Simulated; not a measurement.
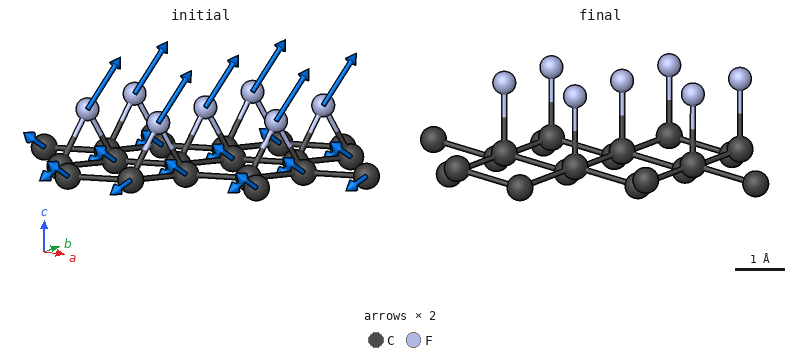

The structure of a slab of composition C$_{6}$F (cut from the P6_3/mmc phase) before (left) and after (right) a constrained relaxation, at one scale. The blue arrows give the displacements, magnified 2 times.

Style: ball-and-stick. Shown: the atoms within 4.2 Å of the atom that moves most (axes of the 3 × 3 repeat of the cell, outlined in the plane, without the vacuum), slightly off an axis.

Case: F put at a bridge C-C site. The slab is the (0 0 1) face of C with F on it. 2 atoms are held fixed.

All numbers below come from DFT PBE+D3(BJ), scalar-relativistic, plane waves, PAW. Settings: plane-wave cutoff 420 eV; k-point mesh 12 × 12 × 1; occupations gaussian; smearing width 0.1 eV; no spin polarisation; dipole correction; atoms relaxed in a fixed cell; force threshold 0.03 eV/Å; at most 70 steps.

Q: Summarise the run.

A: Over 15 accepted moves (16 points after the start) the energy falls by 4.805 eV per cell of the calculation. The largest force component goes from 20 to 0.011 eV/Å. 1 step only repeated the SCF at the same geometry. The forces were under the threshold at step 12 (counted from 0), but the run went on from there. The F atom moves most: 0.68 Å at 40° to the normal (+c side). Largest moves by element: F 0.68 Å, C 0.33 Å. The cell stays as it was. Some distances before and after: C–F 1.344 → 2.292 Å, C–F 1.344 → 1.478 Å, C–C 1.423 → 1.458 Å. Near contacts open: C–F (1.34 → 2.29 Å). Bond angles that change, for instance: C–C–F 58.0° → 102.6°, C–C–C 120.0° → 115.4°, C–C–F 105.4° → 102.6°. The run took about 4 core-minutes on a shared host.

Limits of the set-up: the cell has an odd number of electrons but was run without spin polarisation; the periodic images lie only 2.5 Å apart, so the values are limited by the cell's size.
